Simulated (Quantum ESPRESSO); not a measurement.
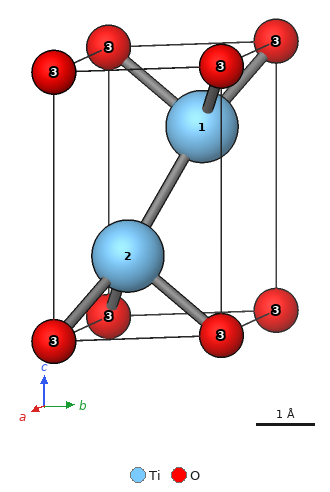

The starting structure (ball-and-stick view of the cell of the calculation, seen slightly off an axis; atoms are numbered from 1 in the order of the input). An atom can appear more than once, as a periodic image.

# Ti$_{2}$O: geometry relaxation (part 1 of 3)

- system: Ti$_{2}$O (3 atoms in the cell)
- method: Kohn-Sham DFT of a periodic cell, PBEsol, GBRV 1.5 PBEsol, no spin polarisation (Quantum ESPRESSO 7.5)

The structure derives from an entry of the Crystallography Open Database.

## Input file
```
&CONTROL
  calculation = 'relax'
  prefix = 'pwscf'
  outdir = './tmp'
  pseudo_dir = './pseudo'
  tprnfor = .true.
  tstress = .true.
  disk_io = 'low'
  nstep = 40
  forc_conv_thr = 0.0004
  etot_conv_thr = 1d-05
/
&SYSTEM
  ibrav = 0
  celldm(1) = 8
  nat = 3
  ntyp = 2
  ecutwfc = 45
  ecutrho = 360
  nbnd = 22
  occupations = 'smearing'
  smearing = 'fd'
  degauss = 0.00367493
/
&ELECTRONS
  conv_thr = 6d-10
  electron_maxstep = 120
  mixing_beta = 0.5
/
&IONS
  ion_dynamics = 'bfgs'
/
ATOMIC_SPECIES
Ti    47.8670 ti_pbesol_v1.4.uspp.F.UPF
O     15.9990 o_pbesol_v1.2.uspp.F.UPF
CELL_PARAMETERS alat
  0.6896083060291  -0.0137921661206   0.0000000000000
 -0.3567485192538   0.6041143947403   0.0000000000000
  0.0000000000000   0.0000000000000   1.1132849031702
ATOMIC_POSITIONS crystal
Ti     0.3333333333    0.6666666667    0.7212600000
Ti     0.6666666667    0.3333333333    0.2787400000
O      0.0000000000    0.0000000000    0.0000000000
K_POINTS automatic
8 8 5 0 0 0
```

Launched with:
```bash
OMP_NUM_THREADS=1 mpirun -n 2 pw.x -nk 2 -in pw.in > pw.out
```

## Log
```
This program is part of the open-source Quantum ESPRESSO suite
     for quantum simulation of materials; please cite
         "P. Giannozzi et al., J. Phys.:Condens. Matter 21 395502 (2009);
         "P. Giannozzi et al., J. Phys.:Condens. Matter 29 465901 (2017);
         "P. Giannozzi et al., J. Chem. Phys. 152 154105 (2020);
          URL
     in publications or presentations arising from this work. More details at

     Message from routine setup:
     using ibrav=0 with symmetry is DISCOURAGED, use correct ibrav instead

     K-points division:     npool     =       2
     Subspace diagonalization in iterative solution of the eigenvalue problem:
     a serial algorithm will be used

     G-vector sticks info
     --------------------
     sticks:   dense  smooth     PW     G-vecs:    dense   smooth      PW
     Sum         753     373    129                27093     9555    1959

     Using Slab Decomposition

     bravais-lattice index     =            0
     lattice parameter (alat)  =       8.0000  a.u.
     unit-cell volume          =     234.6595 (a.u.)^3
     number of atoms/cell      =            3
     number of atomic types    =            2
     number of electrons       =        30.00
     number of Kohn-Sham states=           22
     kinetic-energy cutoff     =      45.0000  Ry
     charge density cutoff     =     360.0000  Ry
     scf convergence threshold =      6.0E-10
     mixing beta               =       0.5000
     number of iterations used =            8  plain     mixing
     energy convergence thresh.=      1.0E-05
     force convergence thresh. =      4.0E-04
     Exchange-correlation= SLA  PW   PSX  PSC
                           (   1   4  10   8   0   0   0)
     nstep                     =           40

     celldm(1)=   8.000000  celldm(2)=   0.000000  celldm(3)=   0.000000
     celldm(4)=   0.000000  celldm(5)=   0.000000  celldm(6)=   0.000000

     crystal axes: (cart. coord. in units of alat)
               a(1) = (   0.689608  -0.013792   0.000000 )
               a(2) = (  -0.356749   0.604114   0.000000 )
               a(3) = (   0.000000   0.000000   1.113285 )

     reciprocal axes: (cart. coord. in units 2 pi/alat)
               b(1) = (  1.467430  0.866563 -0.000000 )
               b(2) = (  0.033502  1.675100 -0.000000 )
               b(3) = ( -0.000000 -0.000000  0.898243 )

     PseudoPot. # 1 for Ti read from file:
     ti_pbesol_v1.4.uspp.F.UPF
     Pseudo is Ultrasoft + core correction, Zval = 12.0
     Generated by new atomic code, or converted to UPF format
     Using radial grid of  851 points,  6 beta functions with:
                l(1) =   0
                l(2) =   0
                l(3) =   1
                l(4) =   1
                l(5) =   2
                l(6) =   2
     Q(r) pseudized with  6 coefficients,  rinner =    1.000   1.000   1.000
                                                       1.000   1.000

     PseudoPot. # 2 for O  read from file:
     o_pbesol_v1.2.uspp.F.UPF
     Pseudo is Ultrasoft + core correction, Zval =  6.0
     Generated by new atomic code, or converted to UPF format
     Using radial grid of  737 points,  5 beta functions with:
                l(1) =   0
                l(2) =   0
                l(3) =   1
                l(4) =   1
                l(5) =   2
     Q(r) pseudized with  8 coefficients,  rinner =    0.900   0.900   0.900
                                                       0.900   0.900

     atomic species   valence    mass     pseudopotential
     Ti               12.00    47.86700     Ti( 1.00)
     O                 6.00    15.99900     O ( 1.00)

      2 Sym. Ops., with inversion, found

   Cartesian axes

     site n.     atom                  positions (alat units)
         1        Ti     tau(   1) = (  -0.0079629   0.3981455   0.8029679  )
         2        Ti     tau(   2) = (   0.3408227   0.1921767   0.3103170  )
         3        O      tau(   3) = (   0.0000000   0.0000000   0.0000000  )

     number of k points=   162  Fermi-Dirac smearing, width (Ry)=  0.0037

     Number of k-points >= 100: set verbosity='high' to print them.

     Dense  grid:    27093 G-vectors     FFT dimensions: (  36,  36,  54)

     Smooth grid:     9555 G-vectors     FFT dimensions: (  24,  24,  40)

     Check: negative core charge=   -0.000016

     Initial potential from superposition of free atoms

     starting charge      27.9999, renormalised to      30.0000

     negative rho (up, down):  1.465E-03 0.000E+00
     Starting wfcs are   24 randomized atomic wfcs

     Self-consistent Calculation

     iteration #  1     ecut=    45.00 Ry     beta= 0.50
     Davidson diagonalization with overlap
     ethr =  1.00E-02,  avg # of iterations =  2.9

     negative rho (up, down):  1.503E-03 0.000E+00

     total energy              =    -270.51604540 Ry
     estimated scf accuracy    <       1.00507077 Ry

     iteration #  2     ecut=    45.00 Ry     beta= 0.50
     Davidson diagonalization with overlap
     ethr =  3.35E-03,  avg # of iterations =  2.8

     negative rho (up, down):  1.314E-03 0.000E+00

     total energy              =    -270.74035172 Ry
     estimated scf accuracy    <       0.14362235 Ry

     iteration #  3     ecut=    45.00 Ry     beta= 0.50
     Davidson diagonalization with overlap
     ethr =  4.79E-04,  avg # of iterations =  2.0

     negative rho (up, down):  1.231E-03 0.000E+00

     total energy              =    -270.77764274 Ry
     estimated scf accuracy    <       0.03972411 Ry

     iteration #  4     ecut=    45.00 Ry     beta= 0.50
     Davidson diagonalization with overlap
     ethr =  1.32E-04,  avg # of iterations =  2.0

     negative rho (up, down):  1.161E-03 0.000E+00

     total energy              =    -270.78519211 Ry
     estimated scf accuracy    <       0.00088876 Ry

     iteration #  5     ecut=    45.00 Ry     beta= 0.50
     Davidson diagonalization with overlap
     ethr =  2.96E-06,  avg # of iterations =  2.8

     negative rho (up, down):  1.104E-03 0.000E+00

     total energy              =    -270.78528475 Ry
     estimated scf accuracy    <       0.00014293 Ry

     iteration #  6     ecut=    45.00 Ry     beta= 0.50
     Davidson diagonalization with overlap
     ethr =  4.76E-07,  avg # of iterations =  2.2

     negative rho (up, down):  1.096E-03 0.000E+00

     total energy              =    -270.78529607 Ry
     estimated scf accuracy    <       0.00001307 Ry

     iteration #  7     ecut=    45.00 Ry     beta= 0.50
     Davidson diagonalization with overlap
     ethr =  4.36E-08,  avg # of iterations =  2.4

     negative rho (up, down):  1.096E-03 0.000E+00

     total energy              =    -270.78529968 Ry
     estimated scf accuracy    <       0.00000439 Ry

     iteration #  8     ecut=    45.00 Ry     beta= 0.50
     Davidson diagonalization with overlap
     ethr =  1.46E-08,  avg # of iterations =  2.0

     negative rho (up, down):  1.096E-03 0.000E+00

     total energy              =    -270.78530040 Ry
     estimated scf accuracy    <       0.00000001 Ry

     iteration #  9     ecut=    45.00 Ry     beta= 0.50
     Davidson diagonalization with overlap
     ethr =  4.54E-11,  avg # of iterations =  4.4

     negative rho (up, down):  1.096E-03 0.000E+00

     total energy              =    -270.78530041 Ry
     estimated scf accuracy    <       0.00000003 Ry

     iteration # 10     ecut=    45.00 Ry     beta= 0.50
     Davidson diagonalization with overlap
     ethr =  4.54E-11,  avg # of iterations =  2.4

     negative rho (up, down):  1.096E-03 0.000E+00

     total energy              =    -270.78530041 Ry
     estimated scf accuracy    <          7.0E-10 Ry

     iteration # 11     ecut=    45.00 Ry     beta= 0.50
     Davidson diagonalization with overlap
     ethr =  2.32E-12,  avg # of iterations =  2.8

     negative rho (up, down):  1.096E-03 0.000E+00

     End of self-consistent calculation

     Number of k-points >= 100: set verbosity='high' to print the bands.

     the Fermi energy is    16.0271 ev

!    total energy              =    -270.78530041 Ry
     estimated scf accuracy    <          5.8E-12 Ry
     smearing contrib. (-TS)   =      -0.00040235 Ry
     internal energy E=F+TS    =    -270.78489806 Ry

     The total energy is F=E-TS. E is the sum of the following terms:
     one-electron contribution =     -67.47855459 Ry
     hartree contribution      =      49.26167807 Ry
     xc contribution           =     -43.20885977 Ry
     ewald contribution        =    -209.35916177 Ry

     convergence has been achieved in  11 iterations

     negative rho (up, down):  1.096E-03 0.000E+00

     Forces acting on atoms (cartesian axes, Ry/au):

     atom    1 type  1   force =     0.00289711    0.00018036    0.05033349
     atom    2 type  1   force =    -0.00289711   -0.00018036   -0.05033349
     atom    3 type  2   force =     0.00000000    0.00000000    0.00000000

     Total force =     0.071301     Total SCF correction =     0.000004

     Computing stress (Cartesian axis) and pressure

     negative rho (up, down):  1.096E-03 0.000E+00
          total   stress  (Ry/bohr**3)                   (kbar)     P=       48.22
   0.00022421   0.00035497   0.00010680           32.98       52.22       15.71
   0.00035497   0.00021917   0.00000404           52.22       32.24        0.59
   0.00010680   0.00000404   0.00054006           15.71        0.59       79.45

     BFGS Geometry Optimization
     Energy error            =      5.1E-03 Ry
     Gradient error          =      5.0E-02 Ry/Bohr

     number of scf cycles    =   1
     number of bfgs steps    =   0

     energy             new  =    -270.7853004134 Ry

     new trust radius        =       0.0504171152 bohr
     new conv_thr            =       0.0000000006 Ry

ATOMIC_POSITIONS (crystal)
Ti               0.3338842834        0.6667165636        0.7269114605
Ti               0.6661157166        0.3332834364        0.2730885395
O                0.0000000000        0.0000000000        0.0000000000

     NEW-OLD atomic charge density approx. for the potential

     Check: negative core charge=   -0.000016

     negative rho (up, down):  1.153E-03 0.000E+00

     Self-consistent Calculation

     iteration #  1     ecut=    45.00 Ry     beta= 0.50
     Davidson diagonalization with overlap
     ethr =  1.00E-06,  avg # of iterations =  6.8

     negative rho (up, down):  1.151E-03 0.000E+00

     total energy              =    -270.78729603 Ry
     estimated scf accuracy    <       0.00503093 Ry

     iteration #  2     ecut=    45.00 Ry     beta= 0.50
     Davidson diagonalization with overlap
     ethr =  1.68E-05,  avg # of iterations =  2.3

     negative rho (up, down):  1.148E-03 0.000E+00

     total energy              =    -270.78851654 Ry
     estimated scf accuracy    <       0.00346496 Ry

     iteration #  3     ecut=    45.00 Ry     beta= 0.50
     Davidson diagonalization with overlap
     ethr =  1.15E-05,  avg # of iterations =  2.1

     negative rho (up, down):  1.152E-03 0.000E+00

     total energy              =    -270.78920307 Ry
     estimated scf accuracy    <       0.00010442 Ry

     iteration #  4     ecut=    45.00 Ry     beta= 0.50
     Davidson diagonalization with overlap
     ethr =  3.48E-07,  avg # of iterations =  2.1

     negative rho (up, down):  1.153E-03 0.000E+00

     total energy              =    -270.78922101 Ry
     estimated scf accuracy    <       0.00000483 Ry

     iteration #  5     ecut=    45.00 Ry     beta= 0.50
     Davidson diagonalization with overlap
     ethr =  1.61E-08,  avg # of iterations =  2.5

     negative rho (up, down):  1.152E-03 0.000E+00

     total energy              =    -270.78922148 Ry
     estimated scf accuracy    <       0.00000071 Ry

     iteration #  6     ecut=    45.00 Ry     beta= 0.50
     Davidson diagonalization with overlap
     ethr =  2.38E-09,  avg # of iterations =  2.6

     negative rho (up, down):  1.153E-03 0.000E+00

     total energy              =    -270.78922164 Ry
     estimated scf accuracy    <       0.00000025 Ry

     iteration #  7     ecut=    45.00 Ry     beta= 0.50
     Davidson diagonalization with overlap
     ethr =  8.22E-10,  avg # of iterations =  2.0

     negative rho (up, down):  1.153E-03 0.000E+00

     total energy              =    -270.78922168 Ry
     estimated scf accuracy    <          4.4E-09 Ry

     iteration #  8     ecut=    45.00 Ry     beta= 0.50
     Davidson diagonalization with overlap
     ethr =  1.48E-11,  avg # of iterations =  4.1

     negative rho (up, down):  1.153E-03 0.000E+00

     total energy              =    -270.78922168 Ry
     estimated scf accuracy    <          1.8E-09 Ry

     iteration #  9     ecut=    45.00 Ry     beta= 0.50
     Davidson diagonalization with overlap
     ethr =  5.86E-12,  avg # of iterations =  2.7

     negative rho (up, down):  1.153E-03 0.000E+00

     End of self-consistent calculation

     Number of k-points >= 100: set verbosity='high' to print the bands.

     the Fermi energy is    15.9893 ev

!    total energy              =    -270.78922168 Ry
     estimated scf accuracy    <          5.7E-10 Ry
     smearing contrib. (-TS)   =      -0.00042546 Ry
     internal energy E=F+TS    =    -270.78879622 Ry

     The total energy is F=E-TS. E is the sum of the following terms:
     one-electron contribution =     -68.52302432 Ry
     hartree contribution      =      49.75153180 Ry
     xc contribution           =     -43.21548770 Ry
     ewald contribution        =    -208.80181600 Ry

     convergence has been achieved in   9 iterations

     negative rho (up, down):  1.153E-03 0.000E+00

     Forces acting on atoms (cartesian axes, Ry/au):

     atom    1 type  1   force =     0.00207432    0.00006297    0.02760600
     atom    2 type  1   force =    -0.00207432   -0.00006297   -0.02760600
     atom    3 type  2   force =     0.00000000    0.00000000    0.00000000

     Total force =     0.039151     Total SCF correction =     0.000088

     Computing stress (Cartesian axis) and pressure

     negative rho (up, down):  1.153E-03 0.000E+00
          total   stress  (Ry/bohr**3)                   (kbar)     P=       49.12
   0.00028984   0.00037787   0.00011681           42.64       55.59       17.18
   0.00037787   0.00028591   0.00000380           55.59       42.06        0.56
   0.00011681   0.00000380   0.00042593           17.18        0.56       62.66

     Energy error            =      3.9E-03 Ry
     Gradient error          =      2.8E-02 Ry/Bohr

     number of scf cycles    =   2
     number of bfgs steps    =   1

     energy             old  =    -270.7853004134 Ry
     energy             new  =    -270.7892216796 Ry

     CASE: energy            _new < energy            _old

     new trust radius        =       0.0554588267 bohr
     new conv_thr            =       0.0000000004 Ry

ATOMIC_POSITIONS (crystal)
Ti               0.3346601151        0.6667603831        0.7331208783
Ti               0.6653398849        0.3332396169        0.2668791217
O                0.0000000000        0.0000000000        0.0000000000

     NEW-OLD atomic charge density approx. for the potential

     Check: negative core charge=   -0.000016

     negative rho (up, down):  1.318E-03 0.000E+00

     Self-consistent Calculation

     iteration #  1     ecut=    45.00 Ry     beta= 0.50
     Davidson diagonalization with overlap
     ethr =  1.00E-06,  avg # of iterations =  7.2

     negative rho (up, down):  1.321E-03 0.000E+00

     total energy              =    -270.78852594 Ry
     estimated scf accuracy    <       0.00650318 Ry

     iteration #  2     ecut=    45.00 Ry     beta= 0.50
     Davidson diagonalization with overlap
     ethr =  2.17E-05,  avg # of iterations =  2.4

     negative rho (up, down):  1.320E-03 0.000E+00

     total energy              =    -270.79013034 Ry
     estimated scf accuracy    <       0.00433303 Ry

     iteration #  3     ecut=    45.00 Ry     beta= 0.50
     Davidson diagonalization with overlap
     ethr =  1.44E-05,  avg # of iterations =  2.1

     negative rho (up, down):  1.326E-03 0.000E+00

     total energy              =    -270.79099056 Ry
     estimated scf accuracy    <       0.00013944 Ry

     iteration #  4     ecut=    45.00 Ry     beta= 0.50
     Davidson diagonalization with overlap
     ethr =  4.65E-07,  avg # of iterations =  2.1

     negative rho (up, down):  1.329E-03 0.000E+00

     total energy              =    -270.79101507 Ry
     estimated scf accuracy    <       0.00000573 Ry

     iteration #  5     ecut=    45.00 Ry     beta= 0.50
     Davidson diagonalization with overlap
     ethr =  1.91E-08,  avg # of iterations =  3.1

     negative rho (up, down):  1.329E-03 0.000E+00

     total energy              =    -270.79101563 Ry
     estimated scf accuracy    <       0.00000105 Ry

     iteration #  6     ecut=    45.00 Ry     beta= 0.50
     Davidson diagonalization with overlap
     ethr =  3.50E-09,  avg # of iterations =  2.9

     negative rho (up, down):  1.330E-03 0.000E+00

     total energy              =    -270.79101592 Ry
     estimated scf accuracy    <       0.00000052 Ry

     iteration #  7     ecut=    45.00 Ry     beta= 0.50
     Davidson diagonalization with overlap
     ethr =  1.73E-09,  avg # of iterations =  2.0

     negative rho (up, down):  1.330E-03 0.000E+00

     total energy              =    -270.79101596 Ry
     estimated scf accuracy    <       0.00000003 Ry

     iteration #  8     ecut=    45.00 Ry     beta= 0.50
     Davidson diagonalization with overlap
     ethr =  1.03E-10,  avg # of iterations =  3.9

     negative rho (up, down):  1.330E-03 0.000E+00

     total energy              =    -270.79101597 Ry
     estimated scf accuracy    <          4.4E-09 Ry

     iteration #  9     ecut=    45.00 Ry     beta= 0.50
     Davidson diagonalization with overlap
     ethr =  1.46E-11,  avg # of iterations =  2.5

     negative rho (up, down):  1.330E-03 0.000E+00

     total energy              =    -270.79101597 Ry
     estimated scf accuracy    <          8.7E-10 Ry

     iteration # 10     ecut=    45.00 Ry     beta= 0.50
     Davidson diagonalization with overlap
     ethr =  2.91E-12,  avg # of iterations =  2.3

     negative rho (up, down):  1.330E-03 0.000E+00

     End of self-consistent calculation

     Number of k-points >= 100: set verbosity='high' to print the bands.

     the Fermi energy is    15.9826 ev

!    total energy              =    -270.79101597 Ry
     estimated scf accuracy    <          1.6E-11 Ry
     smearing contrib. (-TS)   =      -0.00051791 Ry
     internal energy E=F+TS    =    -270.79049807 Ry

     The total energy is F=E-TS. E is the sum of the following terms:
     one-electron contribution =     -70.01843042 Ry
     hartree contribution      =      50.46252017 Ry
     xc contribution           =     -43.22644639 Ry
     ewald contribution        =    -208.00814143 Ry

     convergence has been achieved in  10 iterations

     negative rho (up, down):  1.330E-03 0.000E+00

     Forces acting on atoms (cartesian axes, Ry/au):
```

The PBEsol relaxation behind this (3 atoms in its input) needed 2.6 min of wall time on 2 MPI ranks of Arm Neoverse V2. The host was shared with other jobs, which can slow a run.
